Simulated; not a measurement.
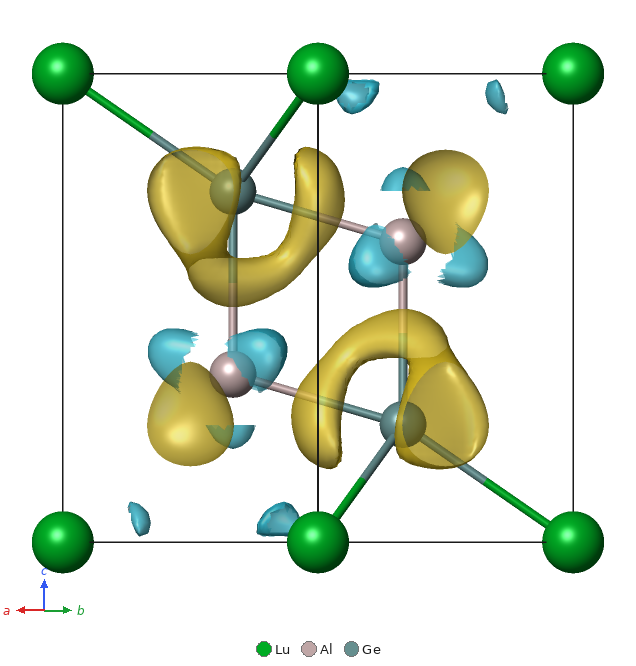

Figure 1: LuAl₂Ge₂. Deformation density (self-consistent density less superposed neutral spherical atoms): yellow surfaces at +0.04 and cyan ones at −0.04 e/Å³, in the conventional cell seen along [110] (the regions close to the nuclei are left out). Cores are masked to 1.0 Å (Lu), 0.8 Å (Al) and 0.8 Å (Ge).

Space group P-3m1; the calculation finds a residual pressure of about 2 GPa at this fixed cell.

All numbers below come from an electronic-structure code, DFT PBE, scalar-relativistic, plane waves, PAW.

Core electrons are frozen (PAW), so the fields are smoothed inside the atomic spheres.

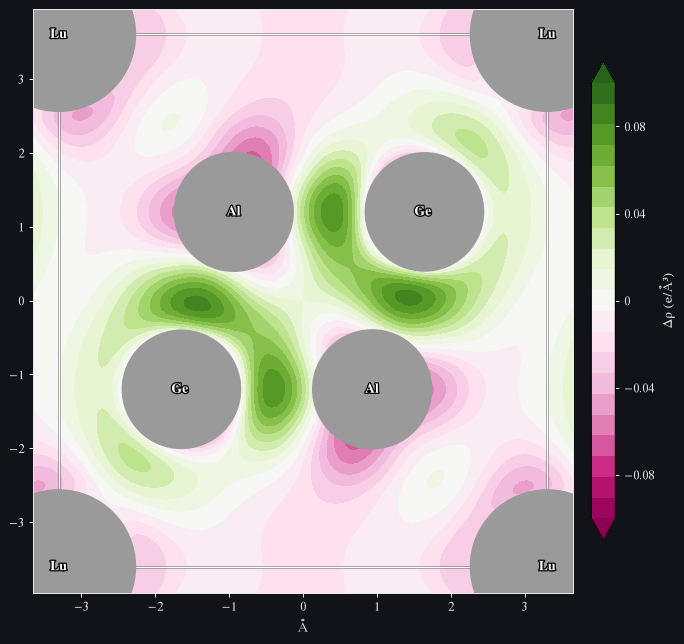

Also shown: a map on the (110) plane of the conventional cell, with grey discs over the atomic cores.

Describe the bonding charge.

Al–Ge (2.50 Å): Δρ is +0.08 e/Å³ at the midpoint, where it peaks: bond charge of a polar bond. Ge–Lu (2.92 Å): Δρ is +0.02 e/Å³ at the midpoint. Al–Al (3.05 Å): Δρ is +0.014 e/Å³ at the midpoint. Al–Lu (3.38 Å): Δρ is about zero at the midpoint. Over the whole cell, outside the masked cores, the largest gain, 0.08 e/Å³, lies 1.2 Å from a germanium nucleus and 1.3 Å from an aluminium one, and the largest loss lies at the edge of the masked core of Al. In all about 0.21 e an atom is rearranged against the free atoms. Bader charges: Lu +1.49, Al +1.63 and Ge −2.38 e. Among metals such charges hang on how the charge between the atoms is shared out.

Does the calculation give a gap?

It is a metal at this level of theory.

The run took 53 s on 2 threads of Arm Neoverse N1 (shared host), peak memory 0.49 GiB.
